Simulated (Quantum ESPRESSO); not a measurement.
# Ag (Im-3m) in Quantum ESPRESSO: equation of state, part 2 of 2

Quantum ESPRESSO 7.5. Earlier steps stand in the parts before.

### Step 3. Single point, PBE, 17.43 Å³/atom

pw.in

```
&CONTROL
  calculation = 'scf'
  prefix = 'pwscf'
  outdir = './tmp'
  pseudo_dir = './pseudo'
  tprnfor = .true.
  tstress = .true.
  disk_io = 'nowf'
/
&SYSTEM
  ibrav = 0
  nat = 1
  ntyp = 1
  ecutwfc = 60
  nbnd = 16
  occupations = 'smearing'
  smearing = 'fd'
  degauss = 0.00367493
/
&ELECTRONS
  conv_thr = 2d-10
  electron_maxstep = 120
  mixing_beta = 0.5
/
ATOMIC_SPECIES
Ag   107.8682 Ag_ONCV_PBE-1.0.oncvpsp.upf
CELL_PARAMETERS angstrom
  -1.6332775543    1.6332775543    1.6332775543
   1.6332775543   -1.6332775543    1.6332775543
   1.6332775543    1.6332775543   -1.6332775543
ATOMIC_POSITIONS crystal
Ag     0.0000000000    0.0000000000    0.0000000000
K_POINTS automatic
11 11 11 0 0 0
```

Potentials or basis: SSSP 1.3 efficiency PBE.

The run is started by

```
$ OMP_NUM_THREADS=1 pw.x -in pw.in > pw.out
```

pw.out:

```text
This program is part of the open-source Quantum ESPRESSO suite
     for quantum simulation of materials; please cite
[... 9 lines left out ...]
     --------------------
     sticks:   dense  smooth     PW     G-vecs:    dense   smooth      PW
     Sum         523     523    169                 7395     7395    1409

     Using Slab Decomposition

     bravais-lattice index     =            0
     lattice parameter (alat)  =       5.3459  a.u.
     unit-cell volume          =     117.6079 (a.u.)^3
     number of atoms/cell      =            1
     number of atomic types    =            1
     number of electrons       =        19.00
     number of Kohn-Sham states=           16
     kinetic-energy cutoff     =      60.0000  Ry
     charge density cutoff     =     240.0000  Ry
     scf convergence threshold =      2.0E-10
     mixing beta               =       0.5000
     number of iterations used =            8  plain     mixing
     Exchange-correlation= PBE
                           (   1   4   3   4   0   0   0)

     celldm(1)=   5.345883  celldm(2)=   0.000000  celldm(3)=   0.000000
     celldm(4)=   0.000000  celldm(5)=   0.000000  celldm(6)=   0.000000

     crystal axes: (cart. coord. in units of alat)
               a(1) = (  -0.577350   0.577350   0.577350 )
               a(2) = (   0.577350  -0.577350   0.577350 )
               a(3) = (   0.577350   0.577350  -0.577350 )

     reciprocal axes: (cart. coord. in units 2 pi/alat)
               b(1) = ( -0.000000  0.866025  0.866025 )
               b(2) = (  0.866025 -0.000000  0.866025 )
               b(3) = (  0.866025  0.866025  0.000000 )

     PseudoPot. # 1 for Ag read from file:
     Ag_ONCV_PBE-1.0.oncvpsp.upf
     Pseudo is Norm-conserving, Zval = 19.0
     Generated using ONCVPSP code by D. R. Hamann
     Using radial grid of 1398 points,  6 beta functions with:
                l(1) =   0
                l(2) =   0
                l(3) =   1
                l(4) =   1
                l(5) =   2
                l(6) =   2

     atomic species   valence    mass     pseudopotential
     Ag               19.00   107.86820     Ag( 1.00)

     48 Sym. Ops., with inversion, found

   Cartesian axes

     site n.     atom                  positions (alat units)
         1        Ag     tau(   1) = (   0.0000000   0.0000000   0.0000000  )

     number of k points=    56  Fermi-Dirac smearing, width (Ry)=  0.0037
                       cart. coord. in units 2pi/alat
        k(    1) = (   0.0000000   0.0000000   0.0000000), wk =   0.0015026
        k(    2) = (   0.0787296   0.0787296   0.0000000), wk =   0.0180316
        k(    3) = (   0.1574592   0.1574592   0.0000000), wk =   0.0180316
        k(    4) = (   0.2361887   0.2361887   0.0000000), wk =   0.0180316
        k(    5) = (   0.3149183   0.3149183   0.0000000), wk =   0.0180316
        k(    6) = (   0.3936479   0.3936479   0.0000000), wk =   0.0180316
[... 48 lines left out ...]
        k(   55) = (  -0.7872958  -0.0787296  -0.0787296), wk =   0.0120210
        k(   56) = (  -0.0000000  -0.0000000   0.7872958), wk =   0.0090158

     Dense  grid:     7395 G-vectors     FFT dimensions: (  27,  27,  27)

     Initial potential from superposition of free atoms

     starting charge      18.9997, renormalised to      19.0000
     Starting wfcs are   10 randomized atomic wfcs +    6 random wfcs

     Self-consistent Calculation

     iteration #  1     ecut=    60.00 Ry     beta= 0.50
     Davidson diagonalization with overlap
     ethr =  1.00E-02,  avg # of iterations =  4.2

     Threshold (ethr) on eigenvalues was too large:
     Diagonalizing with lowered threshold

     Davidson diagonalization with overlap
     ethr =  1.37E-04,  avg # of iterations =  1.8

     total energy              =    -287.32118762 Ry
     estimated scf accuracy    <       0.02592424 Ry

     iteration #  2     ecut=    60.00 Ry     beta= 0.50
     Davidson diagonalization with overlap
     ethr =  1.36E-04,  avg # of iterations =  2.1
[... 43 lines left out ...]
     total energy              =    -287.32736557 Ry
     estimated scf accuracy    <          1.3E-09 Ry

     iteration #  9     ecut=    60.00 Ry     beta= 0.50
     Davidson diagonalization with overlap
     ethr =  6.77E-12,  avg # of iterations =  2.0

     End of self-consistent calculation

          k = 0.0000 0.0000 0.0000 (   935 PWs)   bands (ev):

   -74.5465 -37.9130 -37.9130 -37.9130   9.8975  12.6409  12.6409  12.6409
    13.9286  13.9286  35.6579  35.6579  35.6579  41.3765  41.3765  41.3765

          k = 0.0787 0.0787 0.0000 (   947 PWs)   bands (ev):

   -74.5452 -37.9253 -37.9175 -37.9129  10.1631  12.5770  12.6523  12.7915
    13.8621  13.9334  34.8225  35.4962  35.8066  39.3121  39.3548  39.8225
[... 263 lines left out ...]
   -74.5172 -38.0314 -38.0314 -38.0137  11.4370  11.4370  14.1218  14.5804
    14.5804  23.9069  23.9235  23.9235  31.6617  31.6617  31.7759  44.4903

          k =-0.0000-0.0000 0.7873 (   904 PWs)   bands (ev):

   -74.5162 -38.0302 -38.0286 -38.0286  11.3097  11.3298  14.5613  14.5613
    14.6200  23.4537  24.6522  24.6522  30.3060  30.8147  31.6350  44.8291

     the Fermi energy is    17.4861 ev

!    total energy              =    -287.32736557 Ry
     estimated scf accuracy    <          1.2E-11 Ry
     smearing contrib. (-TS)   =      -0.00026667 Ry
     internal energy E=F+TS    =    -287.32709890 Ry

     The total energy is F=E-TS. E is the sum of the following terms:
     one-electron contribution =    -113.13475626 Ry
     hartree contribution      =      65.74498272 Ry
     xc contribution           =     -27.10957171 Ry
     ewald contribution        =    -212.82775365 Ry

     convergence has been achieved in   9 iterations

     Forces acting on atoms (cartesian axes, Ry/au):

     atom    1 type  1   force =     0.00000000    0.00000000    0.00000000

     Total force =     0.000000     Total SCF correction =     0.000000

     Computing stress (Cartesian axis) and pressure

          total   stress  (Ry/bohr**3)                   (kbar)     P=       29.18
   0.00019833   0.00000000   0.00000000           29.18        0.00        0.00
   0.00000000   0.00019833  -0.00000000            0.00       29.18       -0.00
   0.00000000  -0.00000000   0.00019833            0.00       -0.00       29.18

=------------------------------------------------------------------------------=
   JOB DONE.
=------------------------------------------------------------------------------=
```

Run time: 13 s. Hardware: 1 thread of Arm Neoverse V1, shared host; peak memory 0.05 GiB.

What came out:

| Quantity | Value |
| --- | --- |
| Free energy | -3909.2880 eV |
| Pressure | 2.9 GPa |
| Band gap on the k mesh | none (metal or under the smearing width) |

### Step 4. Single point, PBE, 17.79 Å³/atom

Edit pw.in of step 3 so:

```diff
@@ -27,5 +27,5 @@
 CELL_PARAMETERS angstrom
-  -1.6332775543    1.6332775543    1.6332775543
-   1.6332775543   -1.6332775543    1.6332775543
-   1.6332775543    1.6332775543   -1.6332775543
+  -1.6445418934    1.6445418934    1.6445418934
+   1.6445418934   -1.6445418934    1.6445418934
+   1.6445418934    1.6445418934   -1.6445418934
 ATOMIC_POSITIONS crystal
```

The run is started by

```
$ OMP_NUM_THREADS=1 pw.x -in pw.in > pw.out
```

Wall time 13 s (1 thread of Arm Neoverse V1, shared host); peak memory 0.05 GiB.

The run converged. Its results:

- Free energy: -3909.2922 eV
- Pressure: 0.8 GPa
- Band gap on the k mesh: none (metal or under the smearing width)

### Step 5. Single point, PBE, 18.15 Å³/atom

Edit pw.in of step 4 so:

```diff
@@ -27,5 +27,5 @@
 CELL_PARAMETERS angstrom
-  -1.6445418934    1.6445418934    1.6445418934
-   1.6445418934   -1.6445418934    1.6445418934
-   1.6445418934    1.6445418934   -1.6445418934
+  -1.6556540000    1.6556540000    1.6556540000
+   1.6556540000   -1.6556540000    1.6556540000
+   1.6556540000    1.6556540000   -1.6556540000
 ATOMIC_POSITIONS crystal
```

The run is started by

```
$ OMP_NUM_THREADS=1 pw.x -in pw.in > pw.out
```

It took 13 s on 1 thread of Arm Neoverse V1, shared host; peak memory 0.05 GiB.

It converged, with:

```
Free energy            : -3909.2920 eV
Pressure               : -1.0 GPa
Band gap on the k mesh : none (metal or under the smearing width)
```

### Step 6. Single point, PBE, 18.52 Å³/atom

Edit pw.in of step 5 so:

```diff
@@ -27,5 +27,5 @@
 CELL_PARAMETERS angstrom
-  -1.6556540000    1.6556540000    1.6556540000
-   1.6556540000   -1.6556540000    1.6556540000
-   1.6556540000    1.6556540000   -1.6556540000
+  -1.6666189156    1.6666189156    1.6666189156
+   1.6666189156   -1.6666189156    1.6666189156
+   1.6666189156    1.6666189156   -1.6666189156
 ATOMIC_POSITIONS crystal
```

Potentials or basis: SSSP 1.3 efficiency PBE.

The run is started by

```
$ OMP_NUM_THREADS=1 pw.x -in pw.in > pw.out
```

It took 13 s on 1 thread of Arm Neoverse V1, shared host; peak memory 0.05 GiB.

It converged, with:

```yaml
Free_energy: -3909.2880 eV
Pressure: -2.6 GPa
Band_gap_on_the_k_mesh: none (metal or under the smearing width)
```

### Step 7. Single point, PBE, 18.88 Å³/atom

Edit pw.in of step 6 so:

```diff
@@ -27,5 +27,5 @@
 CELL_PARAMETERS angstrom
-  -1.6666189156    1.6666189156    1.6666189156
-   1.6666189156   -1.6666189156    1.6666189156
-   1.6666189156    1.6666189156   -1.6666189156
+  -1.6774414196    1.6774414196    1.6774414196
+   1.6774414196   -1.6774414196    1.6774414196
+   1.6774414196    1.6774414196   -1.6774414196
 ATOMIC_POSITIONS crystal
```

The run is started by

```
$ OMP_NUM_THREADS=1 pw.x -in pw.in > pw.out
```

It took 13 s on 1 thread of Arm Neoverse V1, shared host; peak memory 0.05 GiB.

It converged, with:

```
Free energy            : -3909.2806 eV
Pressure               : -3.9 GPa
Band gap on the k mesh : none (metal or under the smearing width)
```

### Step 8. Single point, PBE, 19.24 Å³/atom

Edit pw.in of step 7 so:

```diff
@@ -27,5 +27,5 @@
 CELL_PARAMETERS angstrom
-  -1.6774414196    1.6774414196    1.6774414196
-   1.6774414196   -1.6774414196    1.6774414196
-   1.6774414196    1.6774414196   -1.6774414196
+  -1.6881260479    1.6881260479    1.6881260479
+   1.6881260479   -1.6881260479    1.6881260479
+   1.6881260479    1.6881260479   -1.6881260479
 ATOMIC_POSITIONS crystal
```

The run is started by

```
$ OMP_NUM_THREADS=1 pw.x -in pw.in > pw.out
```

It took 14 s on 1 thread of Arm Neoverse V1, shared host; peak memory 0.05 GiB.

Results (log left out):

```yaml
Free_energy: -3909.2703 eV
Pressure: -5.1 GPa
Band_gap_on_the_k_mesh: none (metal or under the smearing width)
```

### Step 9. Equation of state, PBE

Potentials or basis: SSSP 1.3 efficiency PBE.

This step only gathers the single runs of the series.

What came out:

```yaml
Equilibrium_volume: 17.95 Å³/atom
Bulk_modulus: 90 GPa
Pressure_derivative_of_the_bulk_modulus: 5.7
```

Energy against volume, from the lowest point:
| volume (Å³/atom) | energy (meV/atom) |
| --- | --- |
| 17.065 | 13.46 |
| 17.428 | 4.21 |
| 17.791 | 0.00 |
| 18.154 | 0.19 |
| 18.517 | 4.21 |
| 18.880 | 11.58 |
| 19.243 | 21.86 |

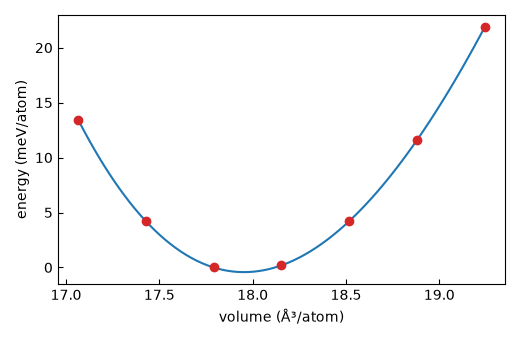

The points and the Birch-Murnaghan fit.

PBE usually gives volumes a little too large and moduli too small. Zero-point motion and thermal expansion aren't in these numbers.
